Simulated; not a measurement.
Consider this structure.

```xyz
8
Lattice="4.2802 0.0000 0.0000 -2.1401 3.7068 0.0000 0.0000 0.0000 27.0107" Properties=species:S:1:pos:R:3 pbc="T T T"
Ag    0.0000    2.4712    7.5000
Te    0.0000    0.0000    9.0780
Sb    2.1401    1.2356   10.8972
Te    0.0000    2.4712   12.7163
Ag    0.0000    0.0000   14.2944
Te    2.1401    1.2356   15.8724
Sb    0.0000    2.4712   17.6916
Te    0.0000    0.0000   19.5107
```

Q: Before looking at a picture, describe the arrangement of atoms.

A: It has the composition AgSbTe$_{2}$. Atoms per cell: 8 (2 Ag, 2 Sb, 4 Te). Around each Sb lie six Te in an octahedral arrangement at 3.07 Å. Ag takes two kinds of site: 1b with three Te in a trigonal pyramidal arrangement at 2.93 Å; 1a with six Te in an octahedral arrangement at 2.93 Å. By contacts within bonding range, the coordination numbers are Te 3 to 6 (mean 5.2). The contacts within bonding distance build AgSbTe2 layers parallel to (001).

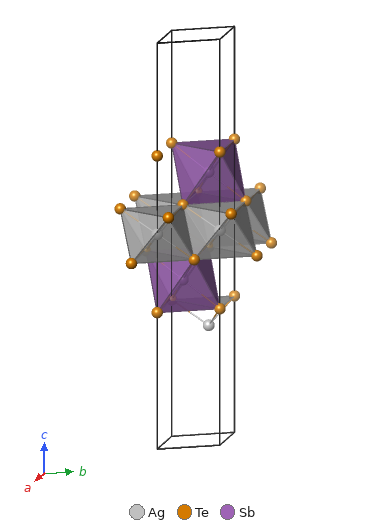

Polyhedral drawing of the structure, looking slightly off an axis. Lines trace the edges of the simulation cell. Some atoms of the next cells are drawn as well. Colours: silver light grey, antimony purple, tellurium orange.

Origin of the cell: a structure based on an entry of the Crystallography Open Database, from which, or from its relaxed cell, a slab was cut. Earlier steps of the study may have refined or changed the cell and positions. The program was used for an electronic-structure calculation on it.

At this level of theory the cell isn't at rest (forces up to 1.1 eV/Å), so its distances can differ from those at equilibrium, the more so the softer the solid.

Cost: the PBEsol single point behind this (8 atoms in its input) took 43 s of wall time on one thread (processor not recorded). The program was a development build.
